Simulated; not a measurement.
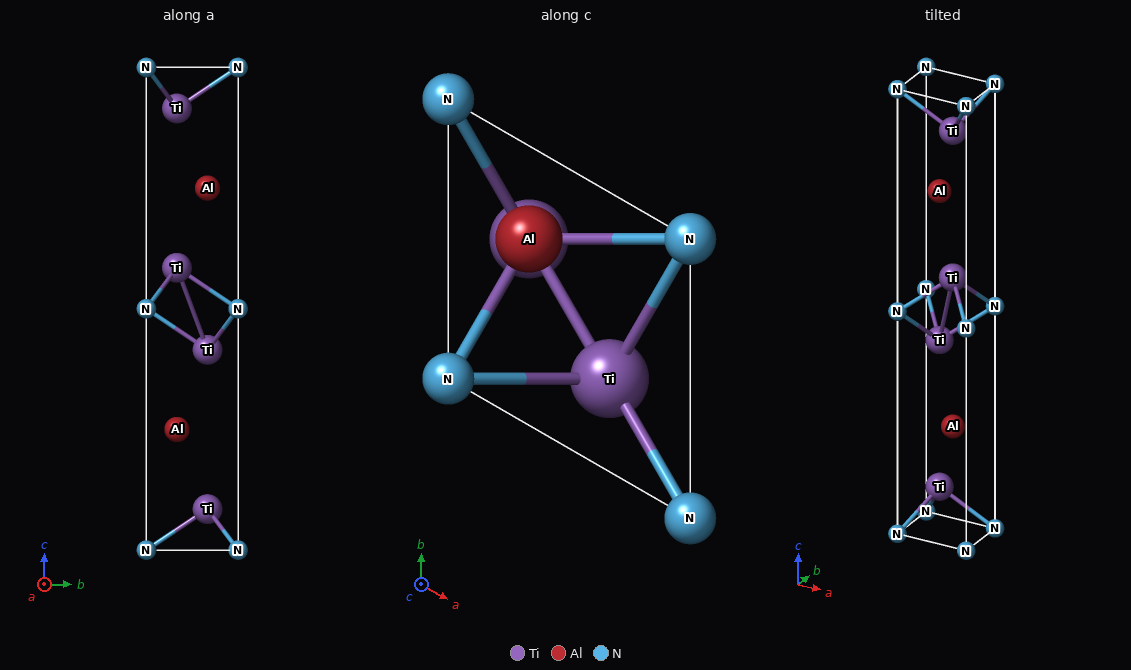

Structure drawing (ball-and-stick), viewed along the a axis, along the c axis and slightly off an axis. The frame is the conventional unit cell; atoms at its boundary are shown with their periodic copies.

Describe the crystal.

The formula is Ti2AlN. Space group: P6_3/mmc (No. 194). Lattice: primitive hexagonal. Cell content 4 Ti, 2 Al, 2 N; Z = 2.

Its origin is a structure listed in the Materials Project. Atoms and cell were optimised with DFT LDA, scalar-relativistic, plane waves, PAW.

Time and hardware: the LDA cell relaxation behind this took 1.8 min of wall time on 2 threads of Intel Xeon at 2.5 GHz (Skylake/Cascade Lake). Shared host; development build.
